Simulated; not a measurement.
## Electronic structure of TlF in real space

The calculation's input:

```
crystal:
  lattice:
    - [0.0, 2.8574, 3.04]
    - [2.6936, 0.0, 3.04]
    - [2.6936, 2.8574, 0.0]
  atoms:
    - { symbol: Tl, position: [0.0, 0.0, 0.0] }
    - { symbol: F, position: [0.5, 0.5, 0.5] }
basis:
  ecutwfc: 500
kpoints:
  mp_grid: { grid: [8, 8, 8] }
hamiltonian:
  xc: r2scan
scf:
  occupations: { method: gaussian, width: 0.05 }
output:
  forces: true
  stress: true
  eigenvalues: true
  write_density: true
  write_potential: true
  elf: true
  volumetric_format: npy
```

Run with:

```sh
dft run input.yaml --threads 1 --pin off --max-ram 2560MiB --backend cpu --events-out ev --progress --plain --runs-dir out
```

Below, planes, directions and counts refer to the conventional cell (a = 5.39 Å, b = 5.71 Å, c = 6.08 Å, α = 90.00°, β = 90.00°, γ = 90.00°).

Space group Fmmm; changed on purpose from its base cell (strain +0.0400 x Voigt [1, 1, 0, 0, 0, 0], atoms carried along).

Theory: DFT r2SCAN, scalar-relativistic, plane waves, PAW.

Core electrons are frozen (PAW), and the valence fields are smoothed inside the atomic spheres.

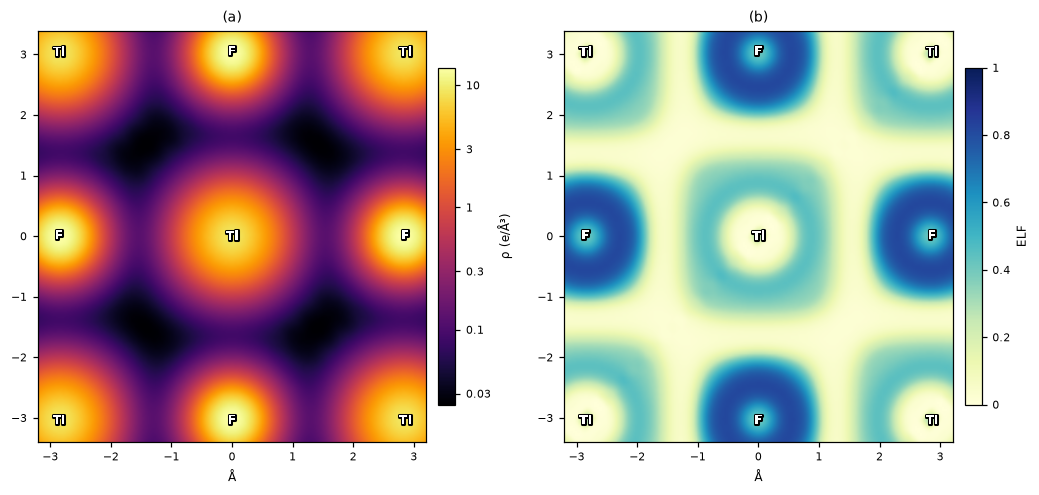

Figure 1. (a) valence charge density (pseudo); (b) ELF on the (100) plane of the conventional cell.

### Describe what can be read from this map.

- Atoms in the plane: Tl and F.
- Tl–F (2.86 Å): the density is about 0.14 e/Å³ at the midpoint; the ELF is about 0.10 at the midpoint; no localised pair shows between them.
- Tl–F (3.04 Å): the density is about 0.1 e/Å³ at the midpoint; the ELF is about 0.10 at the midpoint; no localised pair shows between them.
- Between the atoms the lowest density in this plane is 0.02 e/Å³.

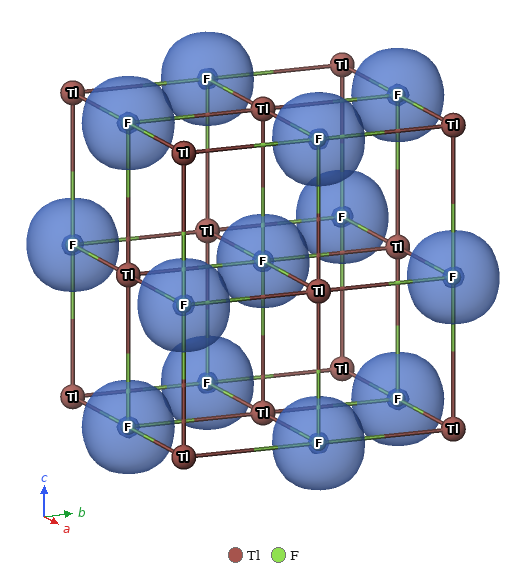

Figure 2. Isosurface of the electron localisation function at 0.6 (blue), seen slightly off an axis. Only the valence region is drawn (cores and ρ < 0.01 e/Å³ removed). Sticks mark near contacts.

### Identify the bonds, lone pairs and shells in this picture.

At this value the surface marks out four regions wrapped around F (the valence shell of each), counted in one cell of 8 atoms. Regions shared between cells count once.


Tl–F (2.69 Å): the ELF is about 0.10 at the midpoint; no localised pair shows between them.

### Does the calculation give a band gap?

It is gapped, with a Kohn–Sham gap of 2.6 eV on the k-point mesh (the band edges may lie off the mesh, which would make the gap smaller).

Time and hardware: the r2SCAN single point behind this (2 atoms in its input) needed 9.5 s on one thread of Arm Neoverse V2, with a peak memory of 0.47 GiB. The host was shared, so the time is rough. The program was a development build.
